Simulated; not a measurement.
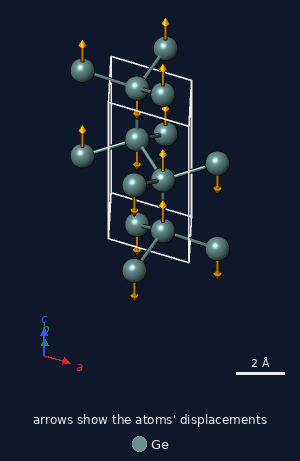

One vibrational mode of crystalline Ge relaxed at 3 GPa at the zone centre. Displacements are drawn as orange arrows; their common scale and sign are arbitrary. A ball-and-stick model of the cell of the calculation, seen from a free direction.

Level of theory: DFT PBEsol, scalar-relativistic, plane waves, PAW.

Input file:
```yaml
crystal:
  lattice:
    - [3.9421549548, 0.0, 0.0]
    - [-1.9710774774, 3.4140063365, 0.0]
    - [0.0, 0.0, 6.5127089356]
  atoms:
    - { symbol: Ge, position: [0.6666666667, 0.3333333333, 0.0631602486] }
    - { symbol: Ge, position: [0.3333333333, 0.6666666667, 0.5631602486] }
    - { symbol: Ge, position: [0.6666666667, 0.3333333333, 0.4368397514] }
    - { symbol: Ge, position: [0.3333333333, 0.6666666667, 0.9368397514] }
basis:
  ecutwfc: 420
kpoints:
  mp_grid: { grid: [12, 12, 8] }
hamiltonian:
  xc: pbesol
scf:
  occupations: { method: fermi_dirac, width: 0.15 }
output:
  eigenvalues: true
phonons:
  method: dfpt
  eigenvectors: true
```

Command:
```bash
dft run input.yaml --threads 1 --pin off --max-ram 3072MiB --backend cpu --events-out ev --progress --plain --runs-dir out
```

The frequencies depend somewhat on the k-mesh and the smearing.

> Give the symmetry, activity and frequency of this mode.

This is the B₁g mode at 6.41 THz, optical level 2 of 6, counted from below, silent by symmetry (neither infrared- nor Raman-active). All motion is along c; atoms of one kind move against one another, with no net shift of their sublattice.

The PBEsol phonon run behind this took 7 min (wall time) on one thread of AMD EPYC 7R43 (Zen 3), with a peak memory of 2.4 GiB. The host was shared, and the program was a development build.
